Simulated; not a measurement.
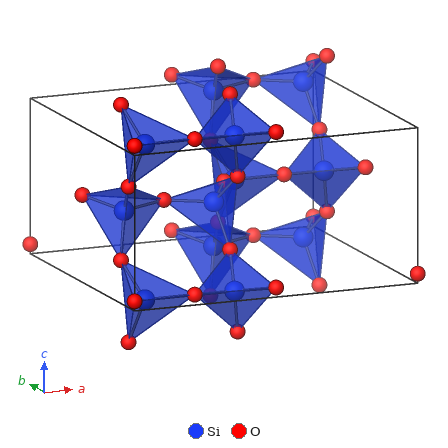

System: SiO₂, space group Ima2 (No. 46). The picture shows the conventional cell.

Input of the run:
```
crystal:
  lattice:
    - [-4.8916187899, 4.2678755558, 2.5450833293]
    - [4.8916187899, -4.2678755558, 2.5450833293]
    - [4.8916187899, 4.2678755558, -2.5450833293]
  atoms:
    - { symbol: Si, position: [0.8490420984, 0.4081892952, 0.2579490833] }
    - { symbol: Si, position: [0.1502402119, 0.5910930151, 0.7420509167] }
    - { symbol: Si, position: [0.8490420984, 0.0910930151, 0.9408528032] }
    - { symbol: Si, position: [0.1502402119, 0.9081892952, 0.0591471968] }
    - { symbol: O, position: [0.503614157, 0.2324549896, 0.1563636836] }
    - { symbol: O, position: [0.076091306, 0.3472504734, 0.8436363164] }
    - { symbol: O, position: [0.503614157, 0.8472504734, 0.7711591674] }
    - { symbol: O, position: [0.076091306, 0.7324549895, 0.2288408326] }
    - { symbol: O, position: [0.8750938619, 0.2270459559, 0.148047906] }
    - { symbol: O, position: [0.07899805, 0.7270459559, 0.851952094] }
    - { symbol: O, position: [0.9385462709, 0.4385462709, 0.5] }
    - { symbol: O, position: [0.9385462709, 0.9385462709, 0.0] }
basis:
  ecutwfc: 420
kpoints:
  mp_grid: { grid: [6, 6, 6] }
hamiltonian:
  xc: lda
scf:
  occupations: { method: fixed }
output:
  eigenvalues: true
phonons:
  method: dfpt
  dielectric: true
  rigid_motions: translations
```

Launched with:
```bash
dft run input.yaml --threads 4 --pin off --max-ram 12288MiB --backend cpu --events-out ev --progress --plain --runs-dir out
```

Computed with an electronic-structure code: infrared-active and silent optical phonons at the zone centre of an insulator with atoms at rest in the given cell, intensity summed over the level, zero macroscopic field, imaginary frequencies are negative; PAW. Level: LDA, no spin polarisation.

wave cutoff 420 eV; k mesh 6×6×6; occupations fixed; pressure 0 GPa.

What does the calculation give for the infrared spectrum of the zone-centre phonons?

The strongest infrared line is at 1078.7 cm⁻¹, followed by 1095.9 (99 % of it), 1105.3 (90 % of it) and 423.4 (22 % of it).

```csv
frequency (cm⁻¹),infrared ((D/Å)²/amu)
73.6,0.014
93.2,0.003
125.5,0.007
213.3,0.036
256.2,0
257.5,0.056
260.9,0.018
277.5,0
283.2,0.257
316.9,0
339.0,0.543
360.1,0.478
392.3,10.5
393.9,0
401.2,4.89
423.4,13.1
451.9,5.87
476.2,2.88
616.0,5.04
678.7,0
684.9,2.31
785.4,2.31
786.1,1.78
794.3,0
797.0,0.292
1075.9,0.007
1078.7,59.4
1084.5,0
1095.9,58.9
1105.3,53.6
1173.8,0
1193.1,4.6
1228.5,0.117
```

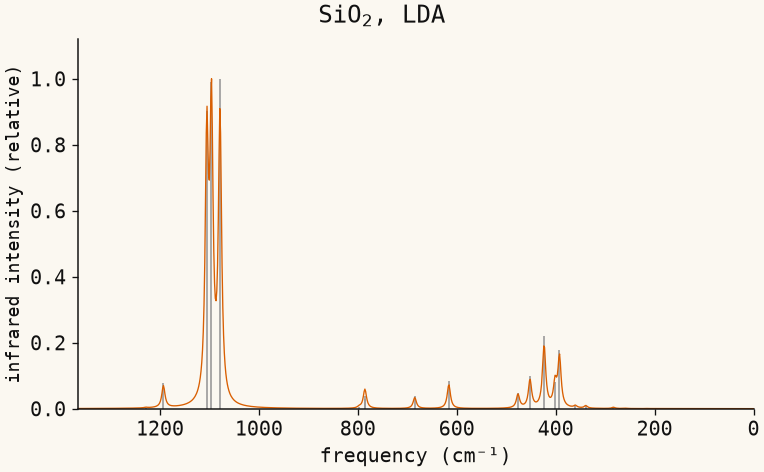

Lines are broadened by Lorentzians of 7.8 cm⁻¹ full width; the spectrum is scaled to its strongest line. These are zero-field (TO) frequencies; inactive modes don't show.

Cost: the LDA phonon run behind this needed 5.7 min on 4 threads of Intel Xeon 6975P-C (Granite Rapids), with a peak memory of 4 GiB. The host was shared, and the program was a development build.
